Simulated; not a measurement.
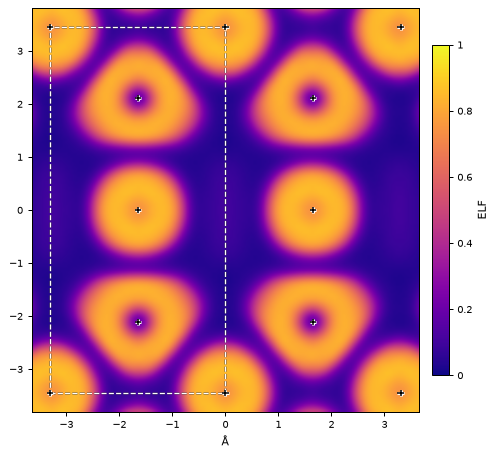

The electron localisation function on a plane through atoms (crosses mark nuclei in the plane).

These are results of DFT PBE, scalar-relativistic, plane waves, PAW, not measurements.

Candidates:
A. Ni3Sn, a = 5.98 Å, b = 5.98 Å, c = 5.98 Å, α = 90.00°, β = 90.00°, γ = 90.00°. Space group Fm-3m; computed pressure about −3 GPa in this cell; computed without spin polarisation.
B. Si, a = 5.47 Å, b = 5.47 Å, c = 5.47 Å, α = 90.00°, β = 90.00°, γ = 90.00°. Space group Fd-3m.
C. HfO2, a = 4.88 Å, b = 4.88 Å, c = 3.30 Å, α = 90.00°, β = 90.00°, γ = 90.00°. Space group P4₂/mnm; a structure from a database of computed crystals, not necessarily the ambient phase; changed on purpose from its base cell (strain along c alone, the other axes held, atoms relaxed: +2.0 %); computed pressure about −5 GPa in this cell.

Which system is this?

Candidate C: HfO2 on the (110) plane of the conventional cell, which holds Hf and O. Hf–O (2.12 Å): the ELF peaks at about 0.80 in the valence shell of O, 0.6 Å from its nucleus, and drops to about 0.20 between the two atoms; no localised pair shows between them.

Wall times: PBE cell relaxation (2 atoms), 8.6 s on one thread of Arm Neoverse N1; PBE single point (4 atoms), 8.7 s on one thread of Intel Xeon Platinum 8375C (Ice Lake); PBE relaxation (6 atoms), 30 s on one thread of AMD EPYC 7R43 (Zen 3). Each time covers all that its run computed. The hosts were shared, and the program was a development build.
